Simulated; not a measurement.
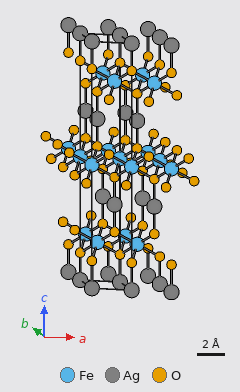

A crystal of FeAgO2 (built on the FeAgO2-type type), before the relaxation. A ball-and-stick model of the conventional cell (3 times the calculation's cell), repeated 2 × 2 × 1 with one cell outlined, seen slightly off an axis. Lengths and directions refer to the drawn axes.

Case: volume × 0.980.

Level of theory: DFT PBE, spin-orbit coupling, plane waves, PAW.

Input
```yaml
crystal:
  lattice:
    - [1.5169545181, 0.8758140994, 6.2382145723]
    - [-1.5169545181, 0.8758140994, 6.2382145723]
    - [0.0, -1.7516281987, 6.2382145723]
  atoms:
    - { symbol: Fe, position: [0.5, 0.5, 0.5], spin: 4.14, spin_axis: [0.0, 0.0, 1.0] }
    - { symbol: Ag, position: [0.0, 0.0, 0.0] }
    - { symbol: O, position: [0.1112186055, 0.1112186055, 0.1112186055] }
    - { symbol: O, position: [0.8887813945, 0.8887813945, 0.8887813945] }
basis:
  ecutwfc: 420
  ecutrho_ratio: 4
kpoints:
  mp_grid: { grid: [12, 12, 12] }
hamiltonian:
  xc: pbe
scf:
  occupations: { method: gaussian, width: 0.05 }
output:
  forces: true
  stress: true
  eigenvalues: true
  populations: true
magnetization:
  noncollinear: true
  spin_orbit: true
relax:
  f_tol: 0.01
  max_steps: 40
  cell: { stress_tol: 0.1, fix: [volume] }
```

Launched with:
```bash
dft run input.yaml --threads 4 --pin off --max-ram 7168MiB --backend cpu --events-out ev --progress --plain --runs-dir out
```

Question: What does the optimiser find from here?

Answer: After 3 accepted moves (4 points after the start) the energy has fallen by 1.7 meV per cell of the calculation. The largest force component goes from 0.015 to 0.0038 eV/Å. Pressure: 2.28 GPa at the start and 1.67 GPa at the end. The SCF was repeated once at an unchanged geometry on a basis and grid sized afresh for the cell, which shifted the energy by 0.1 meV per cell of the calculation at most. No atom moves by more than 0.005 Å relative to the cell. The drawn cell changes at constant volume: a = b 3.034 → 3.025 Å (−0.3 %), c 18.715 → 18.826 Å (+0.6 %). Near-neighbour distances that change, for instance: Ag2–O3 2.081 → 2.094 Å. The space group stays R-3m (No. 166). Cost: 4.1 min on 4 threads of Arm Neoverse V2, with other jobs on the host, peak memory 1.2 GiB.

Step by step:

```csv
step,"E − E(0), meV/atom","largest force component, eV/Å","pressure, GPa",note
0,0.00,0.0148,2.28,
1,-0.33,0.0380,1.94,
2,-0.39,0.0221,1.76,
3,-0.40,0.0040,1.68,
4,-0.41,0.0038,1.67,"same geometry, new basis"
```
